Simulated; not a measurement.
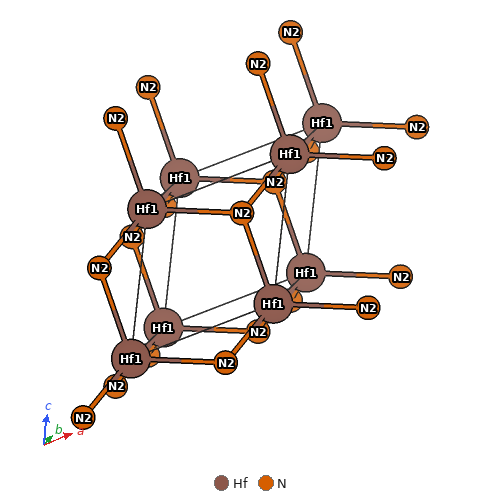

The system is HfN (F-43m, No. 216; 2 atoms in the cell); the picture shows the reference structure. 
- The cell is strained homogeneously, by one strain along x and y and another along z, with fractional coordinates fixed (x, y and z along the cube axes).
- The first coordinate is: strain along x and y; the second: strain along z.
- The grid has 5 × 5 points.
- Energies are in meV/atom, from the lowest grid point.
- The reference cell is the one listed in the database, not relaxed at this level.
- Computed with an electronic-structure code, DFT PBE, scalar-relativistic, plane waves, PAW. Settings: cutoff 420 eV, k-mesh 16×16×16, gaussian smearing 0.15 eV, no spin polarisation.

Its coordinates:

```yaml
crystal:
  lattice:
    - [0.00000, 2.45482, 2.45482]
    - [2.45482, 0.00000, 2.45482]
    - [2.45482, 2.45482, 0.00000]
  atoms:
    - { symbol: Hf, position: [0.00000, 0.00000, 0.00000] }
    - { symbol: N, position: [0.75000, 0.75000, 0.75000] }
```

Range: strain along x and y from −5.0 to 5.0 %; strain along z from −5.0 to 5.0 %.

What will the energy surface look like?

The lowest grid point is at strain along x and y = 0.0 %, strain along z = 0.0 %. No other kind of well shows on this grid. The highest grid point, strain along x and y = −5.0 %, strain along z = −5.0 %, lies 244 meV/atom above the lowest. Round the minimum the valley is strongly tilted: raising strain along x and y shifts the best value of strain along z downwards (coupling k₁₂/√(k₁₁k₂₂) about 0.6).

```tsv
strain along z ↓, strain along x and y →	−5.0	−2.5	0.0	2.5	5.0
5.0	78	27	29	76	162
2.5	88	20	7	41	117
0.0	118	30	0	20	84
−2.5	170	59	10	15	64
−5.0	244	108	38	24	58
```

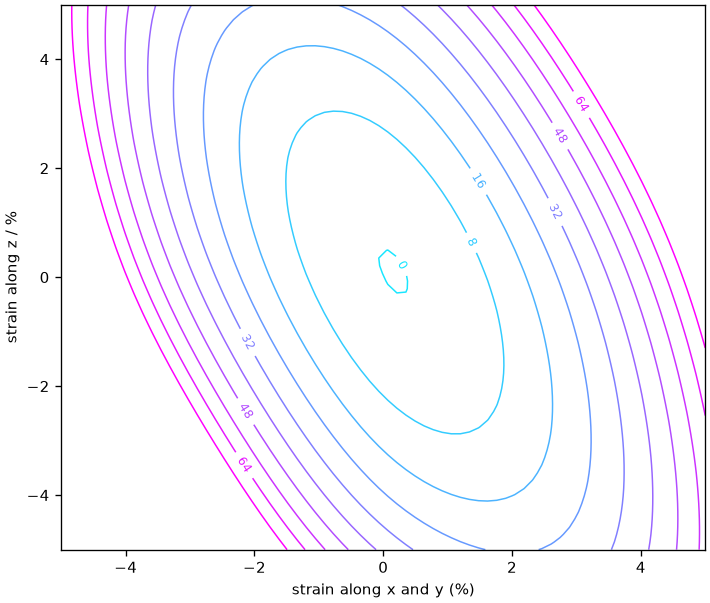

Drawn: contour lines labelled in meV/atom (none above 72). Between grid points the surface is interpolated.
